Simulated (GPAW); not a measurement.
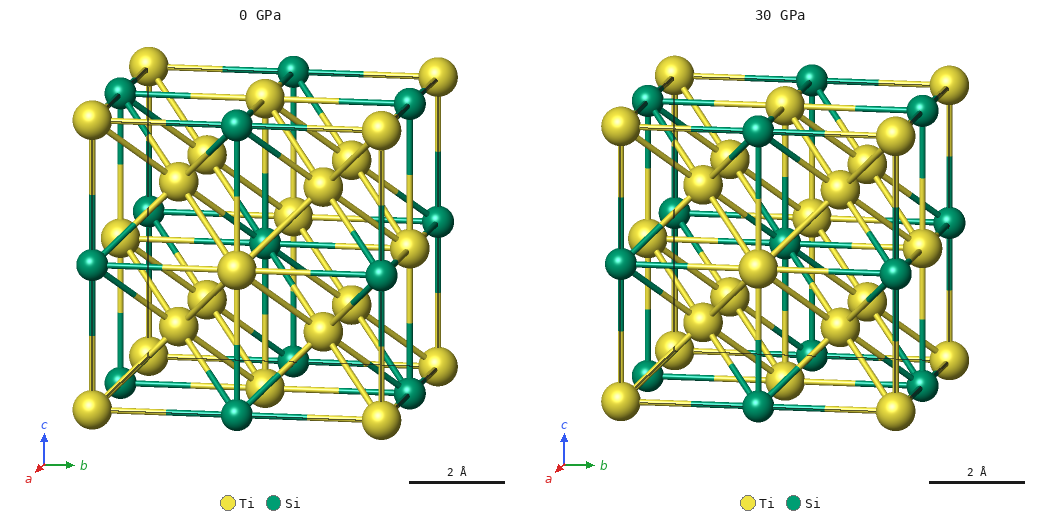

Ti₃Si, D0₃ (BiF₃ or Fe₃Al type), space group Fm-3m (No. 225), relaxed (cell and atoms) under a series of hydrostatic pressures; the conventional cell is drawn at the lowest and the highest, to one scale (sticks follow a distance rule). The start was a structure listed in the Materials Project. It needn't be the stable form of this composition.

Alike in all runs: GPAW 26.7.0; functional PBEsol; potentials PAW data sets generated in the run's folder for this functional; cutoff 600 eV; k mesh 7 × 7 × 7 on the run's cell of 4 atoms; occupations fermi-dirac, width 0.05 eV; no spin polarisation; no spin-orbit coupling.

| pressure (GPa) | volume (Å³/atom) | a (Å) |
| --- | --- | --- |
| 0.2 | 14.942 | 6.206 |
| 2.0 | 14.762 | 6.181 |
| 5.0 | 14.486 | 6.143 |
| 9.9 | 14.076 | 6.084 |
| 20.0 | ? | ? |
| 30.2 | 12.807 | 5.896 |

Q: Fit a third-order Birch-Murnaghan equation to the rows given and use it to fill in the volume that is left out.

A: The fit gives V0 = 14.96 Å³/atom, B0 = 145 GPa and B0′ = 3.8, which puts the volume at 20.0 GPa at 13.38 Å³/atom. The run gave volume 13.378 Å³/atom; a 5.982 Å.

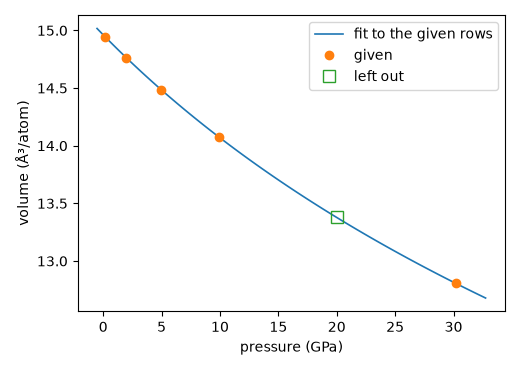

Volume against pressure, with the fit. The structure was kept in its own symmetry, so a change to another phase within this range wouldn't be seen.

Caveat: the grids may change between steps.

Timing: 6 timed runs behind this (PBEsol cell relaxation; inputs of 4 atoms) needed 3.1 to 4.3 min of wall time each (median 3.7 min), on one thread of Arm Neoverse N1. The hosts were shared with other jobs.
